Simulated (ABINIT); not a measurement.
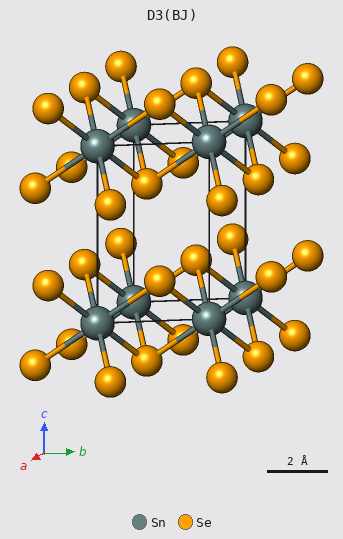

Crystalline SnSe2 (set up in P-3m1), relaxed (cell and atoms) with several dispersion corrections. The picture shows the result with D3(BJ). The picture is a ball-and-stick view of the cell of the calculation, seen slightly off an axis.

Computed with ABINIT 10.8.3: PBE, JTH PAW PBE v2.0. Settings: plane-wave cutoff 598.7 eV; k-point mesh 5 × 5 × 3; occupations fermi-dirac; smearing width 0.05 eV; optimiser BFGS; force threshold 0.05 eV/Å; no spin polarisation.

| dispersion correction | volume (Å³/atom) | a (Å) | c (Å) |
| --- | --- | --- | --- |
| D3(BJ) | 25.881 | 3.838 | 6.088 |
| D4 | 25.833 | 3.836 | 6.083 |
| none | ? | ? | ? |
| D3 | 26.739 | 3.857 | 6.228 |

**One row is withheld. What does the calculation give there?**

With none the volume is the largest of the series, above D3 (26.739). The calculation gives 30.103 Å³/atom (a = 3.879 Å, c = 6.930 Å). In order of volume: D4 < D3(BJ) < D3 < none; the spread is 16.5 %.

Limits of the set-up: without a dispersion correction the spacing of layers or molecules that only dispersion holds together is unreliable.

Wall times with 3 atoms in the input: PBE+D3 cell relaxation, 72 s; PBE+D4 cell relaxation, 3.6 min; PBE+D3(BJ) cell relaxation, 3.6 min; PBE cell relaxation, 4.9 min. They ran on one thread of Arm Neoverse V2. The times give a sense of scale, and aren't a controlled comparison. The hosts were shared with other jobs.
